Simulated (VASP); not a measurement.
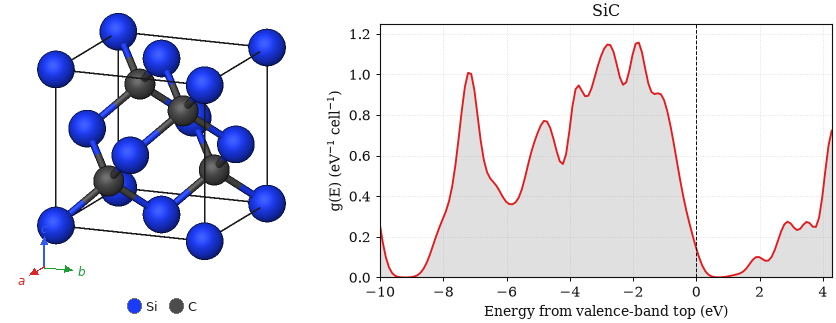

Density of states, beside the structure. Energies are counted from the top of the valence band. The DOS curve is built from the levels of the k mesh with Gaussians 0.55 eV wide, which also blur the band edges; ripples of that width can come from the mesh.

System: zincblende SiC, space group F-43m (No. 216), 2 atoms in the primitive cell.

Space group F-43m (No. 216). a = 4.358 Å, b = 4.358 Å, c = 4.358 Å, α = 90.00°, β = 90.00°, γ = 90.00°
| atom | site | symmetry | x | y | z |
| --- | --- | --- | --- | --- | --- |
| Si | 4a | -43m | 0.0000 | 0.0000 | 0.0000 |
| C | 4d | -43m | 0.2500 | 0.2500 | 0.7500 |

VASP 6.6.1; LDA, VASP PAW LDA potentials, release 64 (Si, C), no spin polarisation, no spin-orbit coupling, 10×10×10 k mesh, 520 eV cutoff, Gaussian smearing of 0.03 eV.

Question: Is there a gap at the Fermi level, and how wide?

Answer: There is a gap; over the k points computed it is 1.30 eV (indirect; the smallest direct gap on the k mesh is 4.50 eV).

LDA, GGA and most meta-GGA functionals understate gaps. The cell is at −4 GPa in this functional. The cell was relaxed beforehand with PBEsol.

The LDA band structure behind this (2 atoms in its input) needed 11 s (wall time) on one MPI rank of Intel Xeon 6975P-C (Granite Rapids). Command: `mpirun -np 1 vasp_std > vasp.out`. The host was shared with other jobs.
